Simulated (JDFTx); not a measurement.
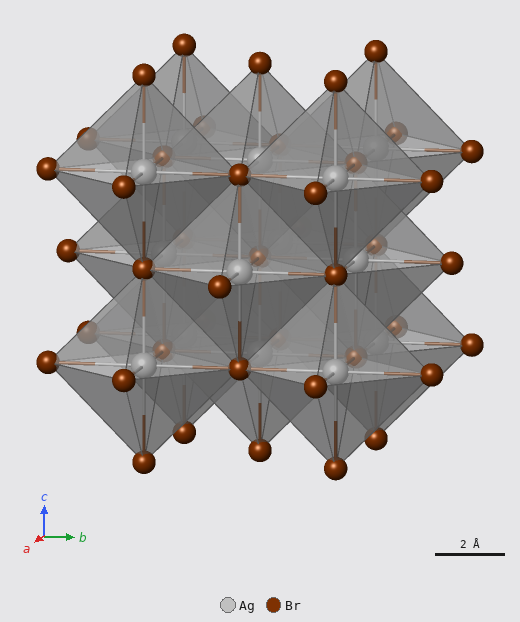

*The structure as given in the input (polyhedral view of the cell 4 times as large as that of the calculation, set on its symmetry axes, seen slightly off an axis; polyhedra are completed across the faces of the cell).*

Band-structure run, with input and output: AgBr

AgBr (Fm-3m, 2 atoms in the cell), computed with Kohn-Sham DFT of a periodic cell, SCAN, SG15-PBE-1.2, no spin polarisation (JDFTx 1.7.0 (patched build)).

The structure derives from an entry of the Crystallography Open Database.

## The input
```
lattice \
    0.0000000000     5.4237974366     5.4237974366 \
    5.4237974366     0.0000000000     5.4237974366 \
    5.4237974366     5.4237974366     0.0000000000
coords-type Cartesian
ion Ag     0.0000000000     0.0000000000     0.0000000000 1
ion Br     5.4237974366     5.4237974366     5.4237974366 1

ion-species pseudo/Ag.upf
ion-species pseudo/Br.upf
elec-cutoff 40 320
elec-ex-corr mgga-x-scan mgga-c-scan
elec-smearing Fermi 0.0018374661
elec-n-bands 19
electronic-minimize nIterations 30 energyDiffThreshold 1e-06
davidson-band-ratio 1.3
forces-output-coords Cartesian
include path.kpoints
symmetries none
fix-electron-density run.$VAR

dump-name bands.$VAR
dump End Ecomponents EigStats BandEigs Kpoints Forces
```

## File path.kpoints
```
kpoint +0.0000000000 +0.0000000000 +0.0000000000 0.020000000000
kpoint +0.0714285714 +0.0000000000 +0.0714285714 0.020000000000
kpoint +0.1428571429 +0.0000000000 +0.1428571429 0.020000000000
kpoint +0.2142857143 +0.0000000000 +0.2142857143 0.020000000000
kpoint +0.2857142857 +0.0000000000 +0.2857142857 0.020000000000
kpoint +0.3571428571 +0.0000000000 +0.3571428571 0.020000000000
kpoint +0.4285714286 +0.0000000000 +0.4285714286 0.020000000000
kpoint +0.5000000000 +0.0000000000 +0.5000000000 0.020000000000
kpoint +0.5000000000 +0.0833333333 +0.5833333333 0.020000000000
kpoint +0.5000000000 +0.1666666667 +0.6666666667 0.020000000000
kpoint +0.5000000000 +0.2500000000 +0.7500000000 0.020000000000
kpoint +0.4375000000 +0.3125000000 +0.7500000000 0.020000000000
kpoint +0.3750000000 +0.3750000000 +0.7500000000 0.020000000000
kpoint +0.3281250000 +0.3281250000 +0.6562500000 0.020000000000
kpoint +0.2812500000 +0.2812500000 +0.5625000000 0.020000000000
kpoint +0.2343750000 +0.2343750000 +0.4687500000 0.020000000000
kpoint +0.1875000000 +0.1875000000 +0.3750000000 0.020000000000
kpoint +0.1406250000 +0.1406250000 +0.2812500000 0.020000000000
kpoint +0.0937500000 +0.0937500000 +0.1875000000 0.020000000000
kpoint +0.0468750000 +0.0468750000 +0.0937500000 0.020000000000
kpoint +0.0000000000 +0.0000000000 +0.0000000000 0.020000000000
kpoint +0.0833333333 +0.0833333333 +0.0833333333 0.020000000000
kpoint +0.1666666667 +0.1666666667 +0.1666666667 0.020000000000
kpoint +0.2500000000 +0.2500000000 +0.2500000000 0.020000000000
kpoint +0.3333333333 +0.3333333333 +0.3333333333 0.020000000000
kpoint +0.4166666667 +0.4166666667 +0.4166666667 0.020000000000
kpoint +0.5000000000 +0.5000000000 +0.5000000000 0.020000000000
kpoint +0.5250000000 +0.4500000000 +0.5250000000 0.020000000000
kpoint +0.5500000000 +0.4000000000 +0.5500000000 0.020000000000
kpoint +0.5750000000 +0.3500000000 +0.5750000000 0.020000000000
kpoint +0.6000000000 +0.3000000000 +0.6000000000 0.020000000000
kpoint +0.6250000000 +0.2500000000 +0.6250000000 0.020000000000
kpoint +0.5625000000 +0.2500000000 +0.6875000000 0.020000000000
kpoint +0.5000000000 +0.2500000000 +0.7500000000 0.020000000000
kpoint +0.5000000000 +0.2916666667 +0.7083333333 0.020000000000
kpoint +0.5000000000 +0.3333333333 +0.6666666667 0.020000000000
kpoint +0.5000000000 +0.3750000000 +0.6250000000 0.020000000000
kpoint +0.5000000000 +0.4166666667 +0.5833333333 0.020000000000
kpoint +0.5000000000 +0.4583333333 +0.5416666667 0.020000000000
kpoint +0.5000000000 +0.5000000000 +0.5000000000 0.020000000000
kpoint +0.4791666667 +0.4791666667 +0.5416666667 0.020000000000
kpoint +0.4583333333 +0.4583333333 +0.5833333333 0.020000000000
kpoint +0.4375000000 +0.4375000000 +0.6250000000 0.020000000000
kpoint +0.4166666667 +0.4166666667 +0.6666666667 0.020000000000
kpoint +0.3958333333 +0.3958333333 +0.7083333333 0.020000000000
kpoint +0.3750000000 +0.3750000000 +0.7500000000 0.020000000000
kpoint +0.6250000000 +0.2500000000 +0.6250000000 0.020000000000
kpoint +0.5833333333 +0.1666666667 +0.5833333333 0.020000000000
kpoint +0.5416666667 +0.0833333333 +0.5416666667 0.020000000000
kpoint +0.5000000000 +0.0000000000 +0.5000000000 0.020000000000
```

Hardware: 1 thread of Arm Neoverse V1, 24 GiB of memory available, shared host.

Run as:
```bash
jdftx -c 1 -i bands.in -o bands.out
```

## Output
```
*************** JDFTx 1.7.0 (patched build) ***************

Input parsed successfully to the following command list (including defaults):
[... the input with its defaults ...]

---------- Initializing the Grid ----------
R =
[            0       5.4238       5.4238  ]
[       5.4238            0       5.4238  ]
[       5.4238       5.4238            0  ]
unit cell volume = 319.11
G =
[  -0.579224   0.579224   0.579224  ]
[   0.579224  -0.579224   0.579224  ]
[   0.579224   0.579224  -0.579224  ]
Minimum fftbox size, Smin = [  64  64  64  ]
Chosen fftbox size, S = [  64  64  64  ]

---------- Initializing tighter grid for wavefunction operations ----------
R =
[            0       5.4238       5.4238  ]
[       5.4238            0       5.4238  ]
[       5.4238       5.4238            0  ]
unit cell volume = 319.11
G =
[  -0.579224   0.579224   0.579224  ]
[   0.579224  -0.579224   0.579224  ]
[   0.579224   0.579224  -0.579224  ]
Minimum fftbox size, Smin = [  44  44  44  ]
Chosen fftbox size, S = [  48  48  48  ]

---------- Exchange Correlation functional ----------
Initialized LibXC exchange functional 'SCAN exchange of Sun, Ruzsinszky, and Perdew'
Initialized LibXC correlation functional 'SCAN correlation of Sun, Ruzsinszky, and Perdew'

---------- Setting up pseudopotentials ----------
Width of ionic core gaussian charges (only for fluid interactions / plotting) set to 0

Reading pseudopotential file 'pseudo/Ag.upf':
  'Ag' pseudopotential, 'PBE' functional
  Generated using ONCVPSP code by D. R. Hamann
  19 valence electrons, 0 orbitals, 6 projectors, 602 radial grid points, with lMax = 2
  Core radius for overlap checks: 2.16 bohrs.

Reading pseudopotential file 'pseudo/Br.upf':
  'Br' pseudopotential, 'PBE' functional
  Generated using ONCVPSP code by D. R. Hamann
  7 valence electrons, 0 orbitals, 6 projectors, 602 radial grid points, with lMax = 2
  Core radius for overlap checks: 2.33 bohrs.

Initialized 2 species with 2 total atoms.

Folded 50 k-points by 1x1x1 to 50 k-points.

---------- Setting up k-points, bands, fillings ----------
No reducable k-points.
Computing the number of bands and number of electrons
Calculating initial fillings.
nElectrons:  26.000000   nBands: 19   nStates: 50

----- Setting up reduced wavefunction bases (one per k-point) -----
average nbasis = 3854.840 , ideal nbasis = 3855.888

---------- Setting up ewald sum ----------
Optimum gaussian width for ewald sums = 2.463395 bohr.
Real space sum over 1331 unit cells with max indices [  5  5  5  ]
Reciprocal space sum over 2197 terms with max indices [  6  6  6  ]

---------- Allocating electronic variables ----------
Reading n from file 'run.n' ... done
Reading tau from file 'run.tau' ... done
Initializing wave functions:  (No orbitals for LCAO)  bandwidth-limited random numbers

----------- Band structure minimization -------------
Minimization will be done independently for each quantum number.

---- Minimization of quantum number:     0  [ +0.0000000 +0.0000000 +0.0000000 ]  0.040000000 ----
BandDavidson: Iter:   0  Eband: +0.415468774662740
BandDavidson: Iter:   1  Eband: +0.058680617260042  dEband: -3.567882e-01
BandDavidson: Iter:   2  Eband: -0.070017942266028  dEband: -1.286986e-01
BandDavidson: Iter:   3  Eband: -0.108289711900159  dEband: -3.827177e-02
[... 926 lines of inner loops ...]
BandDavidson: Iter:  14  Eband: -0.126606570962582  dEband: -1.270248e-06
BandDavidson: Iter:  15  Eband: -0.126607307696252  dEband: -7.367337e-07
BandDavidson: Converged (dEband<1.000000e-06)
	FillingsUpdate:  mu: +0.318778486  nElectrons: 26.000000

Dumping 'bands.eigStats' ...
	eMin: -3.118987 at state 0 ( [ +0.000000 +0.000000 +0.000000 ] spin 0 )
	HOMO: +0.297291 at state 26 ( [ +0.500000 +0.500000 +0.500000 ] spin 0 )
	mu  : +0.318778
	LUMO: +0.338437 at state 20 ( [ +0.000000 +0.000000 +0.000000 ] spin 0 )
	eMax: +0.877195 at state 6 ( [ +0.428571 +0.000000 +0.428571 ] spin 0 )
	HOMO-LUMO gap: +0.041146
	Optical gap  : +0.112007 at state 20 ( [ +0.000000 +0.000000 +0.000000 ] spin 0 )
Done!
```

## Summary

- outcome: converged
- space group (tolerance 0.01 Å): Fm-3m (225)
- electrons treated: 26
- gap on the band path: 1.12 eV
- wall time: 5.1 min
- peak memory: 0.13 GiB

Points of doubt noted for this run: coarse mesh; metagga forces on grid. The k-point mesh is coarse for a cell of this size, so the results may not be converged.
